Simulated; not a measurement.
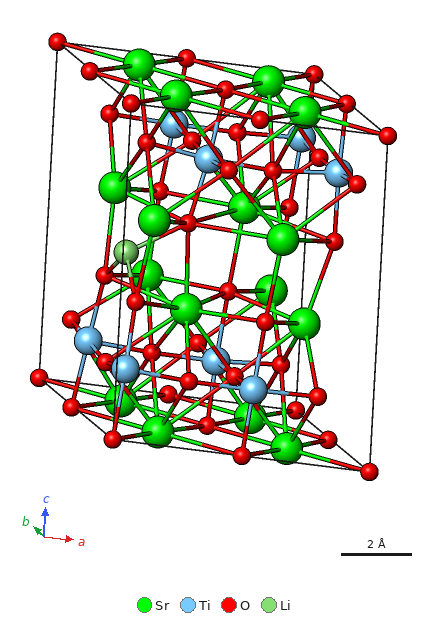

The structure as given in the input (ball-and-stick view of the cell of the calculation, seen slightly off an axis).

## Sr₁₂LiTi₈O₂₈: single-point calculation (part 1 of 2)

- system: Sr₁₂LiTi₈O₂₈ (defect cell, 49 atoms in the cell)
- method: DFT PBE, scalar-relativistic, plane waves, PAW, spin-polarised

The structure derives from an entry of the Crystallography Open Database.

Output
```
Warning: checkpoint.read: spin seed differs: saved b98d24a135a1…, current 4e2197ed297b…; the loaded state replaces the seed-built initial guess (but the starting_ns of a DFT+U solve that opens without the state's occupation matrices), so the run may converge into the producing seed's basin, or, where the symmetry group that follows from this deck's starting moments and starting_ns does not hold the saved magnetisation, lose that magnetisation at its first build. Where atoms have moved since the state was saved, this difference can also decide whether moments are moved with them. A self-consistent run of this deck without the state starts from its starting moments and, under a DFT+U term, its starting_ns
scf.n_extra_bands = 18 over 194 filled bands (N_el = 387.0): the run solves 212 bands
Engine: dft, aarch64-unknown-linux-gnu
Pseudopotentials: kind: paw
Pseudopotential: Sr, paw, valence charge 10, recommended cutoff 420 eV (normal), Sr.paw
Pseudopotential: Ti, paw, valence charge 12, recommended cutoff 420 eV (normal), Ti.paw
Pseudopotential: O, paw, valence charge 6, recommended cutoff 420 eV (normal), O.paw
Pseudopotential: Li, paw, valence charge 3, recommended cutoff 420 eV (normal), Li.paw
Functional definition: PBE
  parameter kappa = 0.804
  parameter beta = 0.06672455060314922
  exchange = pbe_x(kappa = kappa, mu = beta*pi^2/3)
  correlation = pbe_c(beta = beta)
Crystal: 49 atoms, lattice volume = 620.249 Å³
Basis set: ecut = 420 eV, 12085 PW (Γ), exchange–correlation on 108×108×144 points (8 copies of the dense FFT grid, shifted against one another)
Bands: 212, of which v1, the nominal top of the filled ones, is band 194 counted from 1 (193 counted from 0)
Symmetry: 1 space group operations
Space group: P1 (ITA 1), of the structure as read, at distance tolerance 8.5e-5 Å
k-points: 4
Non-local potential: Sr, projectors of the file, l = 0: 3, l = 1: 2, l = 2: 2
Non-local potential: Ti, projectors of the file, l = 0: 3, l = 1: 2, l = 2: 3, l = 3: 1
Non-local potential: O, projectors of the file, l = 0: 2, l = 1: 2, l = 2: 1
Non-local potential: Li, projectors of the file, l = 0: 3, l = 1: 2, l = 2: 1
PAW form: soft (Blöchl's): semilocal exchange-correlation on the pseudo side does not see the compensation charge
PAW one-centre angular grid: Sr, 110 points (default); XC on 64 Gauss nodes
PAW one-centre angular grid: Ti, 590 points (default); XC on 64 Gauss nodes
PAW one-centre angular grid: O, 110 points (default); XC on 64 Gauss nodes
PAW one-centre angular grid: Li, 110 points (default); XC on 64 Gauss nodes
Initial density: read from a saved state, or passed on in memory by an earlier SCF of this step, an earlier step, the calling program or the single point that the run made first
Stability of the state it starts from, as read at its close in the collinear treatment: not read negative (Ritz values of 1 − χ₀K, real part plus size of imaginary part, from 0.98 to 0.98, by its mixing steps under no symmetry); its run was given moments
Initial wavefunctions: pseudopotential atomic-orbital guess
Functional: x = pbe(κ = 0.804, μ = 0.2195149727645171), c = pbe(β = 0.06672455060314922)
iter 1 solved again at ethr=1.02e-7 eV; its pass at ethr=3.10e-3 eV (dr2=3.94e-4 eV) is discarded
SCF iter   1: F=—  HF=-78699.207757 eV  |F-HF|=—  |Δ(HF+E_count)|=         —  Δρ=1.92e-6 (↑1.92e-6 ↓1.92e-6)  dr2=9.04e-8  dr2_m=3.09e-12  M=0.000 μB ∫|m|=0.000 μB  β_m=0.30  ethr=1.02e-7  ⟨swp⟩=4.0  Hψ=13860  notcnv=0
eigensolver tolerance schedule: the retry pair's looser diagonalisation over-reported the residual by 4357.78 of it (diagonalisation noise at 0.17 of the residual, at the tolerance the schedule requests for it); recorded, not acted on — ethr = c·dr2/N_el stays at c = 1.0e-1
preconditioner: auto → Resta (q_TF=auto, 2.522 Å⁻¹)  ε∞=6.2  [insulator: Δε(μ)=0.326 eV  Ē_g=11.301 eV  σ=0.050 eV  W_gap=1.00  n_scr=162 (ndim 8)  ℏωp=25.7 eV  f_vac=0.017  D(μ)=0.00/eV (n_scr^D=0)  ε∞_Penn≈6.2]
spin=Collinear: Resta preconditioning applied to the charge; magnetization (m = ρ↑ − ρ↓) channel mixes plain (no charge-response kernel on spin).
SCF iter   2: F=—  HF=-78699.208989 eV  |F-HF|=—  |Δ(HF+E_count)|=   1.23e-3  Δρ=9.17e-7 (↑9.10e-7 ↓9.17e-7)  dr2=2.35e-8  dr2_m=1.83e-12  M=-0.000 μB ∫|m|=0.000 μB  β_m=0.37  ethr=2.33e-11  ⟨swp⟩=7.8  Hψ=8418  notcnv=0
SCF iter   3: F=-78699.208989 eV  HF=-78699.208989 eV  |F-HF|=1.42e-8  |Δ(HF+E_count)|=   1.31e-8  Δρ=6.43e-7 (↑6.43e-7 ↓6.42e-7)  dr2=1.33e-8  dr2_m=9.73e-13  M=-0.000 μB ∫|m|=0.000 μB  ethr=6.07e-12  ⟨swp⟩=2.0  Hψ=3721  notcnv=0
SCF 1 converged in 3 iterations: F = -78699.208989 eV  dr2 = 1.33e-8
  greatest PAW one-centre occupation: 1.000 electrons in one spin orbital (limit 2), on the Li atom at site 48 (counted from 0), in its partial waves of l = 0
NSCF: frozen V_eff on 4 k-points
SCF converged after 3 iterations
Magnetization: -0.0000 μB (193.5000 up, 193.5000 down)
Absolute magnetization: 0.0000 μB (∫|ρ↑−ρ↓|, with the PAW one-centre terms)
Spin contamination: 0.0000 ħ² per cell (⟨S²⟩ above its minimum at these occupations)
Per-site moments (μB) at R_I (Å): [(-2.663655417691627e-10, 1.0747695363127456), (-1.1072112225160365e-9, 1.102206503963554), (-1.3672883047972437e-9, 1.1021732174789132), (-1.0208213366652652e-9, 1.1049264409147284), (-3.947470371829438e-10, 1.0201711394185877), (4.853818043368283e-9, 1.0384917172976869), (-1.8858233633149407e-10, 1.0216357374748906), (-2.5966567019623745e-9, 1.0388037712518012), (-1.2854827177990125e-9, 1.020241259012479), (1.888815840905208e-10, 1.0216935096838595), (4.775680080399053e-9, 1.0385714406893496), (-4.328934252199897e-9, 1.0387720571193733), (-1.2067877899565573e-8, 0.7891129767774725), (2.1576870032637755e-8, 0.7987738302890546), (-1.96852155140979e-8, 0.7957889661294063), (-5.274529990269652e-8, 0.8010707846266001), (-1.3472974620484605e-8, 0.7891018772125714), (-1.4090192441714327e-8, 0.7957855101293578), (1.7208745796410612e-8, 0.7987672031742367), (-4.9267844806895747e-8, 0.801074290294303), (8.401915360566973e-9, 0.7891129767774725), (8.219908467916646e-9, 0.8350058166212578), (1.4623239114604329e-9, 0.8075750015621477), (1.2769086975872054e-8, 0.7891018772125714), (3.199882040652779e-8, 0.8557554544854945), (-1.1091073368131634e-7, 0.8281691110994679), (3.2415565295531517e-8, 0.8276567199300535), (1.442161640255246e-7, 0.8058699997152118), (3.44956314335894e-8, 0.8556388959392671), (2.477750345474777e-8, 0.8277858489440436), (-1.1951393379976207e-7, 0.8285259991134577), (1.3673884804430495e-7, 0.8058210895274556), (4.858173981856062e-9, 0.7957889661294063), (-1.0560338773683861e-9, 0.8138314123921295), (2.0746910106987403e-8, 0.8114004777083791), (1.4010718502805224e-8, 0.8003998216271956), (1.012511786149165e-8, 0.7987738302890546), (-4.597125589365933e-9, 0.8074702907074459), (1.9786350064472636e-8, 0.8027128814083475), (5.334159224747198e-9, 0.8049596190552358), (8.09886261538363e-9, 0.7987672031742367), (2.1389556916918822e-8, 0.8026773288097172), (-1.5840833171514967e-9, 0.8074503979730154), (7.2283443965041114e-9, 0.8049797238436099), (2.293923591251418e-9, 0.7957855101293578), (2.115674099336166e-8, 0.8113997098791329), (3.709416201633747e-9, 0.8138116829694703), (1.1367610538967577e-8, 0.8004596391685427), (6.285191317883071e-9, 0.8213201783524476)]
Free energy (F): -78699.208989 eV
Harris-Foulkes:  -78699.208989 eV  (|F-HF|=1.42e-8)
Internal energy: -78699.208988 eV  (E = F + TS)
E sigma→0 (E₀):  -78699.208988 eV
Entropy (-TS):   -0.000000 eV (-0.000 meV/atom)
Fermi energy:    11.793383 eV
--- Per-component energies (eV) ---
  E_band       = -1981.062865
  E_kinetic    = 10111.486193
  E_local      = -25412.835187  (includes V_loc(G=0)·N_el)
  E_nonlocal   = 3756.740905
  E_hartree    = 9016.633634
  E_xc         = -4984.778376
  E_vxc        = -5635.148192  (∫ρ·V_xc dr)
  E_paw        = -45143.038162  (= ΣΔE_a)
  E_vpaw       = -2834.645777  (= ΣTr[D̂ρ^β])
  E_aug_tail   = 0.069937  (compensation charges beyond the density's cutoff)
  E_ewald      = -26043.487932
  E_smearing   = -0.000000  (= −TS)
  E_closure    = 0.000000  (closes the sum)
  Σ components = -78699.208989   (vs F -78699.208989, Δ=0.00e0)
--- Forces (eV/Å), atoms counted from 1 ---
  atom   1  Sr    -0.00281389     0.00305063    -0.00040127
  atom   2  Sr     0.00442288    -0.00343063    -0.00210908
  atom   3  Sr     0.00329982    -0.00424360     0.00078088
  atom   4  Sr     0.00020312    -0.00008034    -0.00085626
  atom   5  Sr    -0.00219887    -0.00110699    -0.00443177
  atom   6  Sr     0.00189961    -0.00130836     0.00097846
  atom   7  Sr     0.00248971    -0.00034566    -0.00458182
  atom   8  Sr     0.00047546     0.00118855    -0.00109327
  atom   9  Sr     0.00170087     0.00234034     0.00540015
  atom  10  Sr    -0.00046965    -0.00224714     0.00562040
  atom  11  Sr     0.00138930    -0.00170932    -0.00010290
  atom  12  Sr    -0.00150249    -0.00087985     0.00191331
  atom  13  Ti    -0.00077413     0.00469480    -0.01661548
  atom  14  Ti    -0.00314511    -0.00286358    -0.00852344
  atom  15  Ti     0.00015073    -0.00412188    -0.00253620
  atom  16  Ti    -0.00238422     0.01137294    -0.00468535
  atom  17  Ti    -0.00424556     0.00049411     0.01525308
  atom  18  Ti     0.00357514     0.00010301    -0.00013384
  atom  19  Ti     0.00345638     0.00285149     0.00823925
  atom  20  Ti    -0.01126992     0.00180091     0.00509512
  atom  21  O     -0.00228967    -0.00190471     0.00396799
  atom  22  O      0.00295152    -0.00267079     0.00218227
  atom  23  O     -0.00094376     0.00113328     0.00195580
  atom  24  O      0.00168725     0.00152599    -0.00006900
  atom  25  O      0.00017419     0.00080101     0.00921846
  atom  26  O      0.00296989    -0.00320500    -0.00522981
  atom  27  O     -0.00262798     0.00125065     0.00239045
  atom  28  O      0.00031639    -0.00426545    -0.00168857
  atom  29  O     -0.00085913    -0.00020263    -0.01114810
  atom  30  O     -0.00142067     0.00260201    -0.00452000
  atom  31  O      0.00504083    -0.00245721     0.00307547
  atom  32  O      0.00336084    -0.00018432    -0.00073583
  atom  33  O     -0.00027256    -0.00087751    -0.00183096
  atom  34  O     -0.00006321     0.00112082     0.00150694
  atom  35  O     -0.00103317     0.00099195     0.00009087
  atom  36  O      0.00034284     0.00748485    -0.00006540
  atom  37  O      0.00576674    -0.00173913    -0.00211357
  atom  38  O     -0.00081571    -0.00284241     0.00070095
  atom  39  O      0.00083129    -0.00030516     0.00186028
  atom  40  O      0.00229758    -0.00061383     0.00359450
  atom  41  O      0.00170112    -0.00548527     0.00151291
  atom  42  O     -0.00013197    -0.00058310    -0.00118033
  atom  43  O      0.00337316     0.00051021    -0.00070477
  atom  44  O     -0.00010663    -0.00247202    -0.00333073
  atom  45  O      0.00112157     0.00010995     0.00181005
  atom  46  O     -0.00066233     0.00145373     0.00008555
  atom  47  O     -0.00011833     0.00036953    -0.00009993
  atom  48  O     -0.00768161    -0.00037807     0.00060705
  atom  49  Li    -0.00717785     0.00528289     0.00094878
  max |Σ_I F_I| component: 1.02e-5 eV/Å
--- Band table (eV; the first three rows and the last of 8) ---
  k-point 0 ↑: bands = ["-46.6524", "-46.6515", "-46.6443", "-46.6435", "-46.6045", "-46.6034", "-46.5723", "-46.5715", "-34.8371", "-23.2062", "-23.2029", "-23.1849", "-23.1743", "-23.1520", "-23.1400", "-23.1395", "-23.1105", "-23.0713", "-23.0690", "-23.0237", "-23.0178", "-22.9676", "-22.9665", "-22.9662", "-22.9651", "-22.9510", "-22.9481", "-22.9443", "-22.9233", "-22.9171", "-22.9129", "-22.9121", "-22.9008", "-22.9001", "-22.8994", "-22.8966", "-22.8955", "-22.8775", "-22.8767", "-22.8658",
      "-22.8651", "-22.8629", "-22.8606", "-22.8556", "-22.8542", "-8.2362", "-8.0774", "-7.9727", "-7.9633", "-7.7380", "-7.7263", "-7.2633", "-7.2331", "-7.0958", "-7.0706", "-7.0507", "-7.0258", "-7.0096", "-7.0042", "-6.9349", "-6.9153", "-6.8953", "-6.8741", "-6.8075", "-6.7857", "-6.6901", "-6.6518", "-6.6200", "-6.6162", "-6.5457", "-6.4109", "-6.3860", "-6.3326", "-5.4290", "-5.3714", "-5.3655", "-5.2135", "-5.2099", "-5.1633", "-5.1465",
      "-5.1420", "-5.1104", "-5.1091", "-5.0900", "-5.0814", "-5.0744", "-5.0705", "-5.0612", "-5.0436", "-5.0429", "-5.0115", "-5.0112", "-4.9703", "-4.9390", "-4.9362", "-4.9147", "-4.8410", "-4.8370", "-4.8142", "-4.7950", "-4.7202", "-4.5938", "-4.5795", "-4.5617", "-4.5516", "-4.4113", "-4.3018", "-4.2764", "-4.2538", "4.9273", "4.9363", "5.1115", "5.1448", "5.1531", "5.1890", "5.1952", "5.2904", "5.3041", "5.3882", "5.4004",
      "5.5396", "6.0108", "6.0619", "6.0761", "6.1023", "6.1262", "6.1724", "6.1926", "6.2833", "6.5087", "6.5346", "6.6470", "6.6513", "6.6657", "6.6675", "6.6805", "6.6831", "6.7784", "6.8431", "6.8450", "6.8841", "6.8872", "6.9038", "6.9299", "6.9703", "7.0273", "7.1127", "7.2596", "7.2841", "7.3268", "7.3668", "7.3822", "7.4350", "7.4965", "7.5832", "7.6024", "7.6717", "7.6752", "7.7495", "7.7746",
      "7.8097", "7.8108", "7.8590", "7.9523", "8.0265", "8.0780", "8.1370", "8.1378", "8.2159", "8.2794", "8.2804", "8.3290", "8.4227", "8.4414", "8.4433", "8.5796", "8.5863", "8.7087", "8.7261", "8.7835", "8.7980", "8.8387", "8.8572", "8.8623", "9.0948", "9.1014", "9.1284", "9.1309", "9.2413", "9.2501", "9.2725", "9.2843", "9.3399", "11.5542", "11.6330", "11.9588", "11.9589", "12.2054", "12.2196", "12.9251",
      "12.9347", "12.9855", "12.9983", "13.4084", "13.4140", "13.4410", "13.4499", "13.4630", "13.4635", "13.5383", "13.6026", "13.6514"]
```

The run behind this (49 atoms in its input, 3 SCF iterations) took 4.2 min (wall time) on 4 threads of Arm Neoverse V1, with a peak memory of 3.4 GiB. The command was `dft run input.yaml --threads 4 --pin off --max-ram 10240MiB --backend cpu --events-out ev --progress --plain --runs-dir out`. The host was shared, so the time is rough. The program was a development build.
